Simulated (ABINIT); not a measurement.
**Geometry relaxation of AgRh (part 1 of 4)**

The run: geometry relaxation of AgRh (2 atoms in the cell). Method and program: Kohn-Sham DFT of a periodic cell, PBEsol, JTH PAW PBE v2.0, no spin polarisation (ABINIT 10.8.3).

The structure derives from a Materials Project entry.

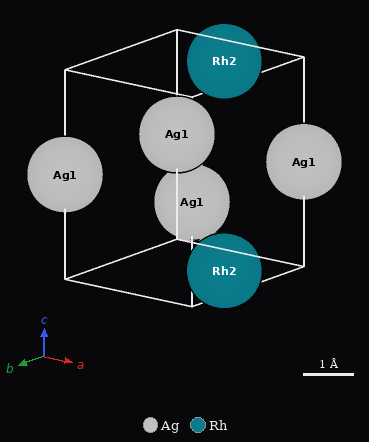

*The input geometry (spheres-only view of the cell of the calculation, seen at an oblique angle; atoms are numbered from 1 in the order of the input).*

Key numbers

- outcome: converged
- space group (tolerance 0.01 Å): P-6m2 (187)
- electrons treated: 28
- free energy: −4071.3000 eV
- Fermi energy: 9.119 eV
- gap on the k-point mesh: none (metallic)
- pressure: 0.00 GPa
- final volume: 30.09 Å³
- largest force (length of the vector) at the end: under 0.001 eV/Å
- final cell: a = 2.726 Å, b = 2.726 Å, c = 4.675 Å, α = 90.00°, β = 90.00°, γ = 120.00°
- hardware: 1 thread of AMD EPYC (Zen 5), 32 GiB of memory available, shared host
- wall time: 2 min
- peak memory: 0.14 GiB

Input
```
# Pseudopotentials
pp_dirpath "./"
pseudos "Ag.GGA_PBE-JTH.xml, Rh.GGA_PBE-JTH.xml"

# Structure
acell 2.7775881998 2.7775881998 4.808602 Angstrom
rprim
     1.0000000000     0.0000000000     0.0000000000
    -0.5000000000     0.8660254038     0.0000000000
     0.0000000000     0.0000000000     1.0000000000
ntypat 2
znucl 47 45
natom 2
typat 1 2
xred
     0.0000000000     0.0000000000     0.5000000000
     0.6666666667     0.3333333333     0.0000000000
chkprim 0
chksymtnons 0
tolsym 1.0e-6

# Plane-wave basis
ecut 462.593566 eV
pawecutdg 34.0
pawxcdev 0
pawovlp -1

# k points
kptopt 1
ngkpt 11 11 6
nshiftk 1
shiftk 0.0 0.0 0.0

# Exchange and correlation
ixc -116133

# Bands and occupations
nband 18
occopt 3
tsmear 0.05 eV

# SCF cycle
nstep 100
tolvrs 1.0e-9

# Output
iomode 3
prtwf 0
prtden 0
prteig 0
prtebands 0

# Relaxation
ionmov 2
ntime 60
tolmxf 5.0e-5
optcell 2
dilatmx 1.08
ecutsm 0.5
```

Launched with:
```bash
abinit run.abi > log 2>&1
```

The program's output
```
.Version 10.8.3 of ABINIT
 Symmetries : space group P-6 m 2 (#187); Bravais hP (primitive hexag.)
================================================================================
 Values of the parameters that define the memory need of the present run
     intxc =       0    ionmov =       2      iscf =      17    lmnmax =      18
     lnmax =       6     mgfft =      40  mpssoang =       3    mqgrid =    3001
     natom =       2  nloc_mem =       2    nspden =       1   nspinor =       1
    nsppol =       1      nsym =      12    n1xccc =       1    ntypat =       2
    occopt =       3   xclevel =       2
       mpw =         926          nfft =       23040          nkpt =          64
 PAW method is used; the additional fine FFT grid is defined by:
   mgfftf=        54    nfftf =     48600
================================================================================
================================================================================

--------------------------------------------------------------------------------
------------- Echo of variables that govern the present computation ------------
--------------------------------------------------------------------------------
 -outvars: echo values of preprocessed input variables --------
            acell      5.2488809882E+00  5.2488809882E+00  9.0869408285E+00 Bohr
              amu      1.07868200E+02  1.02905500E+02
          chkprim           0
      chksymtnons           0
          dilatmx      1.08000000E+00
             ecut      1.70000000E+01 Hartree
           ecutsm      5.00000000E-01 Hartree
           ionmov           2
                       outvar_i_n : Printing only first  50 k-points.
              ixc     -116133
                       outvar_i_n : Printing only first  50 k-points.
         kptrlatt       11    0    0      0   11    0      0    0    6
          kptrlen      5.45216450E+01
            natom           2
            nband          18
            ngfft          24      24      40
          ngfftdg          30      30      54
             nkpt          64
            nstep         100
             nsym          12
            ntime          60
           ntypat           2
                       prtocc : prtvol=0, do not print more k-points.
           occopt           3
          optcell           2
        pawecutdg      3.40000000E+01 Hartree
          pawovlp     -1.0000000000E+00
         pawxcdev           0
           prtden           0
        prtebands           0
           prteig           0
            prtwf           0
            rprim      1.0000000000E+00  0.0000000000E+00  0.0000000000E+00
                      -5.0000000000E-01  8.6602540380E-01  0.0000000000E+00
                       0.0000000000E+00  0.0000000000E+00  1.0000000000E+00
          spgroup         187
           tolsym      1.00000000E-06
           tolvrs      1.00000000E-09
           tsmear      1.83746611E-03 Hartree
            typat      1  2
           useylm           1
                       outvars : Printing only first  50 k-points.
           xangst      0.0000000000E+00  0.0000000000E+00  2.4043010000E+00
                       1.3887940999E+00  8.0182064744E-01  0.0000000000E+00
            xcart      0.0000000000E+00  0.0000000000E+00  4.5434704142E+00
                       2.6244404941E+00  1.5152214258E+00  0.0000000000E+00
             xred      0.0000000000E+00  0.0000000000E+00  5.0000000000E-01
                       6.6666666667E-01  3.3333333333E-01  0.0000000000E+00
            znucl       47.00000   45.00000

================================================================================

 chkinp: Checking input parameters for consistency.

================================================================================
== DATASET  1 ==================================================================

--- !DatasetInfo
iteration_state: {dtset: 1, }
dimensions: {natom: 2, nkpt: 64, mband: 18, nsppol: 1, nspinor: 1, nspden: 1, mpw: 926, }
cutoff_energies: {ecut:  17.0, pawecutdg:  34.0, }
electrons: {nelect:   2.80000000E+01, charge:   0.00000000E+00, occopt:   3.00000000E+00, tsmear:   1.83746611E-03, }
meta: {optdriver: 0, ionmov: 2, optcell: 2, iscf: 17, paral_kgb: 0, }
...

 Real(R)+Recip(G) space primitive vectors, cartesian coordinates (Bohr,Bohr^-1):
 R(1)=  5.2488810  0.0000000  0.0000000  G(1)=  0.1905168  0.1099949  0.0000000
 R(2)= -2.6244405  4.5456643  0.0000000  G(2)=  0.0000000  0.2199898  0.0000000
 R(3)=  0.0000000  0.0000000  9.0869408  G(3)=  0.0000000  0.0000000  0.1100480
 Unit cell volume ucvol=  2.1681124E+02 bohr^3
 Angles (23,13,12)=  9.00000000E+01  9.00000000E+01  1.20000000E+02 degrees

 Coarse grid specifications (used for wave-functions):

 getcut: wavevector=  0.0000  0.0000  0.0000  ngfft=  24  24  40
         ecut(hartree)=     19.829   => boxcut(ratio)=   2.19598

 Fine grid specifications (used for densities):

 getcut: wavevector=  0.0000  0.0000  0.0000  ngfft=  30  30  54
         ecut(hartree)=     39.658   => boxcut(ratio)=   2.01766

--- Pseudopotential description ------------------------------------------------
- pspini: atom type   1  psp file is ./Ag.GGA_PBE-JTH.xml
 Pseudopotential format is: paw10
 basis_size (lnmax)=  6 (lmn_size= 18), orbitals=   0   0   1   1   2   2
 Spheres core radius: rc_sph= 2.51516130
 Shapefunction is BESSEL type: shapef(r,l)=aa(1,l)*jl(q(1,l)*r)+aa(2,l)*jl(q(2,l)*r)
 Radius for shape functions =  2.20290272
 Compensation charge density is not taken into account in XC energy/potential

- pspini: atom type   2  psp file is ./Rh.GGA_PBE-JTH.xml
 Pseudopotential format is: paw10
 basis_size (lnmax)=  6 (lmn_size= 18), orbitals=   0   0   1   1   2   2
 Spheres core radius: rc_sph= 2.21251062
 Shapefunction is SIN type: shapef(r)=[sin(pi*r/rshp)/(pi*r/rshp)]**2
 Radius for shape functions =  2.00372819
 Compensation charge density is not taken into account in XC energy/potential

   1.74881347E+03                                ecore*ucvol(ha*bohr**3)
--------------------------------------------------------------------------------

================================================================================

=== [ionmov= 2] Broyden-Fletcher-Goldfarb-Shanno method (forces)
================================================================================

--- Iteration: ( 1/60) Internal Cycle: (1/1)
--------------------------------------------------------------------------------

---SELF-CONSISTENT-FIELD CONVERGENCE--------------------------------------------

--- !BeginCycle
iteration_state: {dtset: 1, itime: 1, icycle: 1, }
solver: {iscf: 17, nstep: 100, nline: 4, wfoptalg: 10, }
tolerances: {tolvrs: 1.00E-09, }
...

     iter   Etot(hartree)      deltaE(h)  residm     nres2
 ETOT  1  -148.08023948293    -1.481E+02 4.591E+00 1.459E+01
 ETOT  2  -149.62526634606    -1.545E+00 2.041E-01 3.570E+00
 ETOT  3  -149.61480847116     1.046E-02 4.547E-02 3.936E-01
 ETOT  4  -149.61504497184    -2.365E-04 7.618E-03 1.115E-01
 ETOT  5  -149.61499093209     5.404E-05 4.919E-03 4.056E-02
 ETOT  6  -149.61490430082     8.663E-05 2.394E-03 4.452E-04
 ETOT  7  -149.61490850065    -4.200E-06 8.909E-04 4.459E-05
 ETOT  8  -149.61490855555    -5.490E-08 1.164E-03 9.752E-06
 ETOT  9  -149.61490855318     2.363E-09 4.693E-04 3.261E-07
 ETOT 10  -149.61490855333    -1.461E-10 9.775E-04 1.050E-08
 ETOT 11  -149.61490855333     4.150E-12 3.346E-04 1.015E-09
 ETOT 12  -149.61490855332     1.933E-12 5.009E-04 5.189E-11

 At SCF step   12       nres2   =  5.19E-11 < tolvrs=  1.00E-09 =>converged.

 Cartesian components of stress tensor (hartree/bohr^3)
  sigma(1 1)=  3.50563868E-04  sigma(3 2)=  0.00000000E+00
  sigma(2 2)=  3.50563867E-04  sigma(3 1)=  0.00000000E+00
  sigma(3 3)=  3.52693801E-04  sigma(2 1)=  0.00000000E+00

--- !ResultsGS
iteration_state: {dtset: 1, itime: 1, icycle: 1, }
comment   : Summary of ground state results
lattice_vectors:
- [  5.2488810,   0.0000000,   0.0000000, ]
- [ -2.6244405,   4.5456643,   0.0000000, ]
- [  0.0000000,   0.0000000,   9.0869408, ]
lattice_lengths: [   5.24888,    5.24888,    9.08694, ]
lattice_angles: [ 90.000,  90.000, 120.000, ] # degrees, (23, 13, 12)
lattice_volume:   2.1681124E+02
convergence: {deltae:  1.933E-12, res2:  5.189E-11, residm:  5.009E-04, diffor: null, }
etotal    :  -1.49614909E+02
entropy   :   0.00000000E+00
fermie    :   2.99001578E-01
cartesian_stress_tensor: # hartree/bohr^3
- [  3.50563868E-04,   0.00000000E+00,   0.00000000E+00, ]
- [  0.00000000E+00,   3.50563867E-04,   0.00000000E+00, ]
- [  0.00000000E+00,   0.00000000E+00,   3.52693801E-04, ]
pressure_GPa:  -1.0335E+01
xred      :
- [  0.0000E+00,   0.0000E+00,   5.0000E-01, Ag]
- [  6.6667E-01,   3.3333E-01,   0.0000E+00, Rh]
cartesian_forces: # hartree/bohr
- [  5.12994147E-29,   2.96177309E-29,  -0.00000000E+00, ]
- [ -5.12994147E-29,  -2.96177309E-29,  -0.00000000E+00, ]
force_length_stats: {min:   5.92354617E-29, max:   5.92354617E-29, mean:   5.92354617E-29, }
...

 Integrated electronic density in atomic spheres:
 ------------------------------------------------
 Atom  Sphere_radius  Integrated_density
    1        2.51516          9.87244033
    2        2.21251         14.76846583

---OUTPUT-----------------------------------------------------------------------

 Cartesian coordinates (xcart) [bohr]
  0.00000000000000E+00  0.00000000000000E+00  4.54347041424621E+00
  2.62444049408761E+00  1.51522142576086E+00  0.00000000000000E+00
 Reduced coordinates (xred)
  0.00000000000000E+00  0.00000000000000E+00  5.00000000000000E-01
  6.66666666666667E-01  3.33333333333333E-01  0.00000000000000E+00
 Cartesian forces (fcart) [Ha/bohr]; max,rms= 5.12994E-29 3.41996E-29 (free atoms)
  5.12994146603900E-29  2.96177308629142E-29 -0.00000000000000E+00
 -5.12994146603900E-29 -2.96177308629142E-29 -0.00000000000000E+00
 Gradient of E wrt nuclear positions in reduced coordinates (gred)
 -2.69264522315439E-28  1.17387856950688E-44 -0.00000000000000E+00
  2.69264522315439E-28 -1.17387856950688E-44  0.00000000000000E+00
 Scale of Primitive Cell (acell) [bohr]
  5.24888098817522E+00  5.24888098817522E+00  9.08694082849241E+00
 Real space primitive translations (rprimd) [bohr]
  5.24888098817522E+00  0.00000000000000E+00  0.00000000000000E+00
 -2.62444049408761E+00  4.54566427728259E+00  0.00000000000000E+00
  0.00000000000000E+00  0.00000000000000E+00  9.08694082849241E+00
 Unitary Cell Volume (ucvol) [Bohr^3]=  2.16811235041312E+02
 Angles (23,13,12)= [degrees]
  9.00000000000000E+01  9.00000000000000E+01  1.19999999999554E+02
 Lengths [Bohr]
  5.24888098817522E+00  5.24888098824596E+00  9.08694082849241E+00
 Stress tensor in cartesian coordinates (strten) [Ha/bohr^3]
  3.50563868485212E-04  0.00000000000000E+00  0.00000000000000E+00
  0.00000000000000E+00  3.50563867135605E-04  0.00000000000000E+00
  0.00000000000000E+00  0.00000000000000E+00  3.52693800904989E-04
 Total energy (etotal) [Ha]= -1.49614908553324E+02

--- Iteration: ( 2/60) Internal Cycle: (1/1)
--------------------------------------------------------------------------------

---SELF-CONSISTENT-FIELD CONVERGENCE--------------------------------------------

--- !BeginCycle
iteration_state: {dtset: 1, itime: 2, icycle: 1, }
solver: {iscf: 17, nstep: 100, nline: 4, wfoptalg: 10, }
tolerances: {tolvrs: 1.00E-09, }
...

     iter   Etot(hartree)      deltaE(h)  residm     nres2
 ETOT  1  -149.65803826397    -1.497E+02 2.272E+02 1.505E+01
 ETOT  2  -149.69589276939    -3.785E-02 4.291E+01 2.589E+01
 ETOT  3  -149.61450501329     8.139E-02 7.324E-01 6.944E-02
 ETOT  4  -149.61692673210    -2.422E-03 9.882E-01 5.099E-02
 ETOT  5  -149.61681439970     1.123E-04 1.337E-03 1.316E-02
 ETOT  6  -149.61678286920     3.153E-05 1.015E-03 4.601E-04
 ETOT  7  -149.61678330555    -4.364E-07 3.241E-04 3.688E-05
 ETOT  8  -149.61678330402     1.533E-09 8.770E-05 1.468E-06
 ETOT  9  -149.61678330118     2.840E-09 8.137E-05 1.237E-07
 ETOT 10  -149.61678330113     4.505E-11 8.974E-05 1.276E-08
 ETOT 11  -149.61678330111     2.311E-11 8.147E-05 6.165E-10

 At SCF step   11       nres2   =  6.17E-10 < tolvrs=  1.00E-09 =>converged.

 Cartesian components of stress tensor (hartree/bohr^3)
  sigma(1 1)=  1.84811112E-04  sigma(3 2)=  0.00000000E+00
  sigma(2 2)=  1.84811110E-04  sigma(3 1)=  0.00000000E+00
  sigma(3 3)=  2.16532544E-04  sigma(2 1)=  0.00000000E+00

--- !ResultsGS
iteration_state: {dtset: 1, itime: 2, icycle: 1, }
comment   : Summary of ground state results
lattice_vectors:
- [  5.1936789,   0.0000000,   0.0000000, ]
- [ -2.5968395,   4.4978579,   0.0000000, ]
- [  0.0000000,   0.0000000,   8.9907936, ]
lattice_lengths: [   5.19368,    5.19368,    8.99079, ]
lattice_angles: [ 90.000,  90.000, 120.000, ] # degrees, (23, 13, 12)
lattice_volume:   2.1002880E+02
convergence: {deltae:  2.311E-11, res2:  6.165E-10, residm:  8.147E-05, diffor: null, }
etotal    :  -1.49616783E+02
entropy   :   0.00000000E+00
fermie    :   3.16212110E-01
cartesian_stress_tensor: # hartree/bohr^3
- [  1.84811112E-04,   0.00000000E+00,   0.00000000E+00, ]
- [  0.00000000E+00,   1.84811110E-04,   0.00000000E+00, ]
- [  0.00000000E+00,   0.00000000E+00,   2.16532544E-04, ]
pressure_GPa:  -5.7484E+00
xred      :
- [  1.3031E-29,   6.5156E-30,   5.0000E-01, Ag]
- [  6.6667E-01,   3.3333E-01,   0.0000E+00, Rh]
cartesian_forces: # hartree/bohr
- [ -2.59223303E-29,  -1.49662644E-29,  -0.00000000E+00, ]
- [  2.59223303E-29,   1.49662644E-29,  -0.00000000E+00, ]
force_length_stats: {min:   2.99325288E-29, max:   2.99325288E-29, mean:   2.99325288E-29, }
...

 Integrated electronic density in atomic spheres:
 ------------------------------------------------
 Atom  Sphere_radius  Integrated_density
    1        2.51516          9.91369307
    2        2.21251         14.79459400

---OUTPUT-----------------------------------------------------------------------

 Cartesian coordinates (xcart) [bohr]
  5.07599030237973E-29  2.93062436743021E-29  4.49539679875521E+00
  2.59683947377424E+00  1.49928596925275E+00  0.00000000000000E+00
 Reduced coordinates (xred)
  1.30312003073918E-29  6.51560015352030E-30  5.00000000000000E-01
  6.66666666666667E-01  3.33333333333333E-01  0.00000000000000E+00
 Cartesian forces (fcart) [Ha/bohr]; max,rms= 2.59223E-29 1.72816E-29 (free atoms)
 -2.59223303013884E-29 -1.49662643772601E-29 -0.00000000000000E+00
  2.59223303013884E-29  1.49662643772601E-29 -0.00000000000000E+00
 Gradient of E wrt nuclear positions in reduced coordinates (gred)
  1.34632261157719E-28 -9.59043853294713E-45  0.00000000000000E+00
 -1.34632261157719E-28  9.59043853294713E-45 -0.00000000000000E+00
 Scale of Primitive Cell (acell) [bohr]
  5.19367894754849E+00  5.19367894761848E+00  8.99079359751042E+00
 Real space primitive translations (rprimd) [bohr]
  5.19367894754849E+00  0.00000000000000E+00  0.00000000000000E+00
 -2.59683947377424E+00  4.49785790775824E+00  0.00000000000000E+00
  0.00000000000000E+00  0.00000000000000E+00  8.99079359751042E+00
 Unitary Cell Volume (ucvol) [Bohr^3]=  2.10028803801081E+02
 Angles (23,13,12)= [degrees]
  9.00000000000000E+01  9.00000000000000E+01  1.19999999999554E+02
 Lengths [Bohr]
  5.19367894754849E+00  5.19367894761848E+00  8.99079359751042E+00
 Stress tensor in cartesian coordinates (strten) [Ha/bohr^3]
  1.84811111658439E-04  0.00000000000000E+00  0.00000000000000E+00
  0.00000000000000E+00  1.84811110227071E-04  0.00000000000000E+00
  0.00000000000000E+00  0.00000000000000E+00  2.16532544444176E-04
 Total energy (etotal) [Ha]= -1.49616783301111E+02
```
